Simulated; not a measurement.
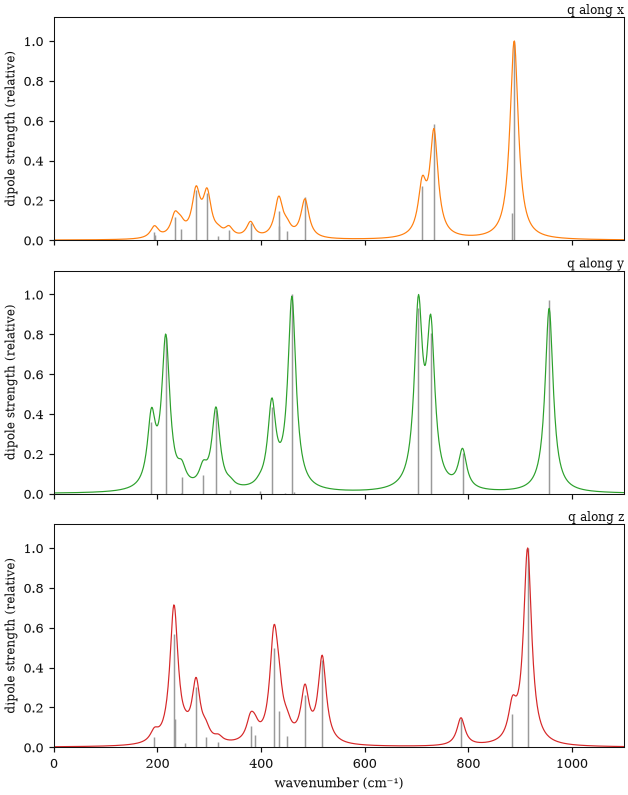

Computed with an electronic-structure code: optical phonons of an insulator on the approach to the zone centre along x, y and z with the field of polar modes, imaginary frequencies are negative; plane waves with PAW datasets. Level: PBEsol, no spin polarisation.

- wave cutoff: 420 eV
- k mesh: 6×6×4
- occupations: fixed
- pressure: 0 GPa

The given structure:
```cif
data_structure
_symmetry_space_group_name_H-M 'P 1'
_symmetry_Int_Tables_number 1
_cell_length_a 6.8445
_cell_length_b 6.8445
_cell_length_c 5.5517
_cell_angle_alpha 103.397
_cell_angle_beta 103.397
_cell_angle_gamma 41.829
_cell_volume 168.03
loop_
_atom_site_label
_atom_site_type_symbol
_atom_site_fract_x
_atom_site_fract_y
_atom_site_fract_z
_atom_site_occupancy
Nb1 Nb 0.38205 0.89922 0.75457 1
Nb2 Nb 0.10078 0.61795 0.74543 1
Nb3 Nb 0.61795 0.10078 0.24543 1
Nb4 Nb 0.89922 0.38205 0.25457 1
O1 O 0.44129 0.33730 0.52339 1
O2 O 0.66270 0.55871 0.97661 1
O3 O 0.55871 0.66270 0.47661 1
O4 O 0.33730 0.44129 0.02339 1
O5 O 0.72401 0.86473 0.87200 1
O6 O 0.13527 0.27599 0.62800 1
O7 O 0.27599 0.13527 0.12800 1
O8 O 0.86473 0.72401 0.37200 1
O9 O 0.10578 0.89422 0.75000 1
O10 O 0.89422 0.10578 0.25000 1
```

**Figure.** Polar optical modes, transverse and longitudinal, for each direction of approach to the zone centre for Nb₂O₅, space group C2/c (No. 15). Lines are broadened by Lorentzians of 19 cm⁻¹ full width; each panel is scaled to its strongest line.

The PBEsol phonon run behind this needed 12 min on 4 threads of Arm Neoverse V1, with a peak memory of 3.9 GiB. Launch command: `dft run input.yaml --threads 4 --pin off --max-ram 12288MiB --backend cpu --events-out ev --progress --plain --runs-dir out`. The host was shared with other jobs. The program was a development build.
